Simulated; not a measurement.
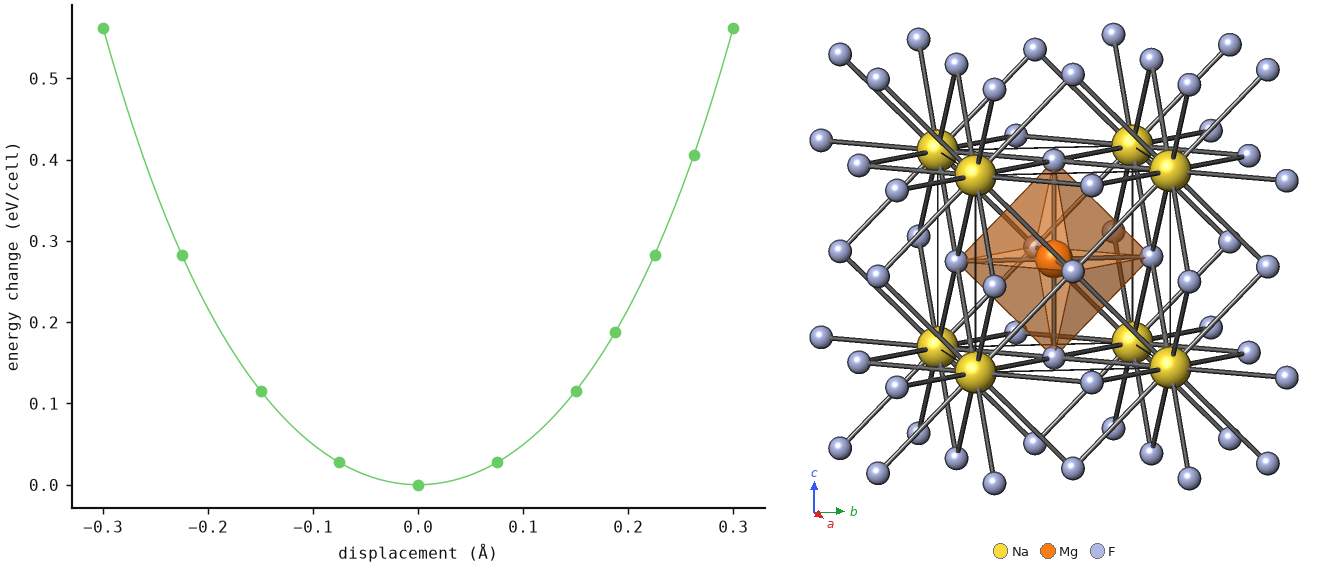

Figure. Energy change against displacement for NaMgF₃, space group Pm-3m (No. 221). The cell is drawn beside the plot.

The points at displacement −0.225, −0.075, 0.15 and 0.3 follow from computed ones by symmetry.

The energy rises on both sides of the starting structure, which is therefore the lowest of these points. The energy change is 0.5623 eV/cell at displacement −0.3000 Å and 0.5623 eV/cell at 0.3000 Å; the lowest computed point is at displacement 0.0000 Å (0.0000 eV/cell). The harmonic force constant k (E = k x²/2 near the start) is 9.56 eV/Å².

Computed with an electronic-structure code: all atoms of one element of a crystal moved along a line, all else fixed, by plane-wave density functional theory with PAW datasets, free energies less that of the undisturbed cell; scalar-relativistic. Level: LDA, no spin polarisation.

```tsv
setting	value
wave cutoff	420 eV
k mesh	6×6×6
occupations	Gaussian
smearing width	0.05 eV
k shift	(0, 0, 0) (mesh steps)
start	as given
moved element	Mg
direction	(0, 0, -1) (Cartesian unit vector)
```

Starting cell:
```xyz
5
Lattice="3.9508 0.0000 0.0000 0.0000 3.9508 0.0000 0.0000 0.0000 3.9508" Properties=species:S:1:pos:R:3 pbc="T T T"
Na    0.0000    0.0000    0.0000
Mg    1.9754    1.9754    1.9754
F     1.9754    1.9754    0.0000
F     1.9754    0.0000    1.9754
F     0.0000    1.9754    1.9754
```

Caveats: reference crystal is not relaxed.

Cost: 7 of the runs behind this (LDA single point; inputs of 5 atoms) needed 3.3 to 9.8 s of wall time each (median 9.7 s), on one thread (processor not recorded). The program was a development build.
